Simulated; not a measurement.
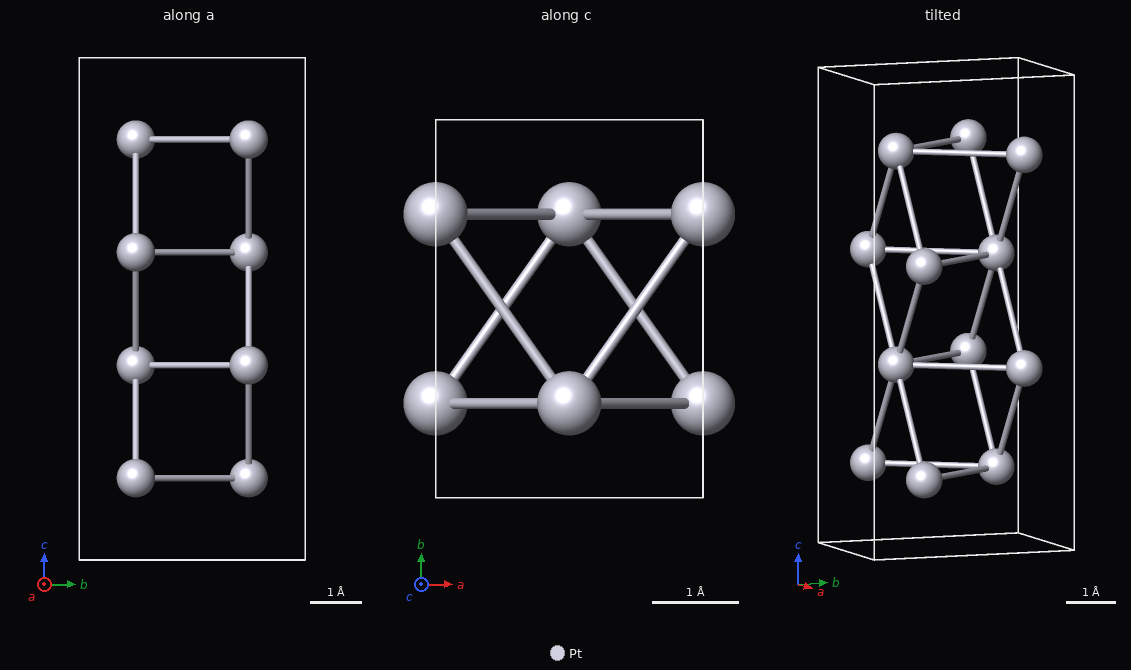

View along the a axis, along the c axis and slightly off an axis, drawn as a ball-and-stick model. The conventional unit cell is drawn as a box.

Q: How many atoms count towards one cell?

A: 8 (platinum), counting shared atoms by their share.

Q: What are the crystal system and the lattice centring?

A: Base-centred orthorhombic.

Q: Which of the 230 space groups is it?

A: Cmme (No. 67), with Pt on 4g and Pt on 4g.

Q: Is the bonded network molecular, chain-like, layered or three-dimensional?

A: The contacts within bonding distance build Pt layers parallel to (001).

Origin of the cell: a structure listed in the Materials Project. The crystal was then opened or pressed together across a cut. A calculation with the program used it as input.

At this level of theory the run's own cell isn't at rest (stretched, at -8 GPa), so its distances can differ from those at equilibrium, the more so the softer the solid.

Run time: the r2SCAN single point behind this (4 atoms in its input) needed 30 s (wall time) on 2 threads of AMD EPYC 9R45 (Zen 5), with a peak memory of 1.6 GiB. The host was shared with other jobs. The program was a development build.
